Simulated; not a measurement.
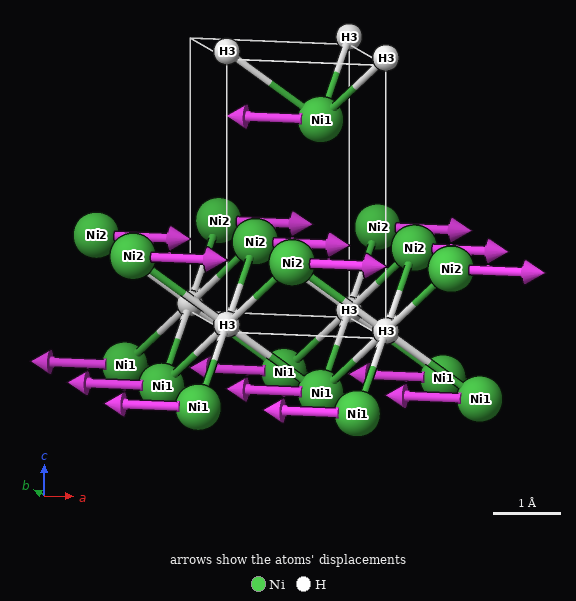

The lowest optical mode of solid Ni2H, space group P-3m1 (No. 164), at the zone centre. The pink arrows are the displacements of the atoms (eigenvector over the root of the mass), of arbitrary overall length and sign. Style: ball-and-stick. Shown: the cell of the calculation, slightly off an axis.

Theory: DFT LDA, scalar-relativistic, plane waves, PAW. Settings: plane-wave cutoff 420 eV; k-point mesh 18 × 18 × 10; occupations fermi dirac; smearing width 0.15 eV; no spin polarisation.

The frequencies depend somewhat on the k-mesh and the smearing.

Is this crystal at a minimum with respect to the drawn distortion?

Yes: this softest mode has a real frequency, and so have all others here. That speaks for this wave vector alone: the rest of the zone isn't judged here. This is the E_g mode (doubly degenerate; one member of the set is drawn) at 142 cm⁻¹, the lowest optical level, Raman-active by symmetry. The H atoms stay at rest; atoms of one kind move against one another, with no net shift of their sublattice.

Limits of the set-up: an element that often carries a moment was run without spin polarisation.

Time and hardware: a run of the LDA phonon calculation behind this took 3.2 min of wall time on one thread of Intel Xeon 6975P-C (Granite Rapids), with a peak memory of 1.7 GiB. The command was `dft run input.yaml --threads 1 --pin off --max-ram 3072MiB --backend cpu --events-out ev --progress --plain --runs-dir out`. The host was shared, and the program was a development build.
